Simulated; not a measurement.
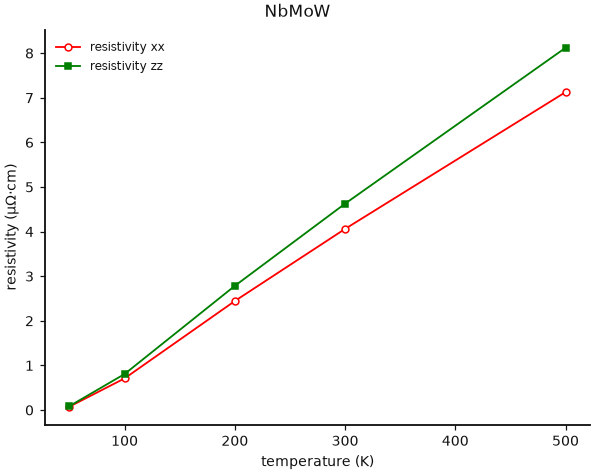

The figure shows the resistivity xx and resistivity zz against temperature for NbMoW, space group Fmm2 (No. 42).

Structure:
```cif
data_structure
_symmetry_space_group_name_H-M 'P 1'
_symmetry_Int_Tables_number 1
_cell_length_a 7.1027
_cell_length_b 6.9199
_cell_length_c 2.7575
_cell_angle_alpha 82.411
_cell_angle_beta 74.956
_cell_angle_gamma 22.633
_cell_volume 48.22
loop_
_atom_site_label
_atom_site_type_symbol
_atom_site_fract_x
_atom_site_fract_y
_atom_site_fract_z
_atom_site_occupancy
Mo1 Mo 0.00254 0.00254 0.99746 1
Nb1 Nb 0.33375 0.33375 0.66625 1
W1 W 0.66371 0.66371 0.33629 1
```

How it was computed, with an electronic-structure code: plane-wave density functional theory, PAW datasets, Methfessel-Paxton smearing 0.2 eV: resistivity and Hall coefficient from the Boltzmann equation with scattering by harmonic phonons alone, displaced supercell. Level: PBEsol, no spin polarisation.

PAW set soft_2; wave cutoff 420 eV; k mesh 14×14×14; supercell (2, 2, 2); fine mesh 28×28×28.

Give the values behind the plot as a table.

```
temperature (K)  resistivity xx (μΩ·cm)  resistivity zz (μΩ·cm)
             50                   0.078                   0.090
            100                   0.711                   0.809
            200                   2.445                   2.785
            300                   4.061                   4.627
            500                   7.127                   8.121
```

Limits of the calculation: no spin-orbit coupling, which matters for these elements; not converged in the fine mesh; small supercell, couplings not converged in it.

Time and hardware: the PBEsol phonon run behind this took 29 min (wall time) on 8 threads of Intel Xeon Platinum 8488C (Sapphire Rapids), with a peak memory of 13 GiB. The command was `dft run input.yaml --threads 8 --pin off --max-ram 15360MiB --backend cpu --events-out ev --progress --plain --runs-dir out`. The host was shared with other jobs. The program was a development build.
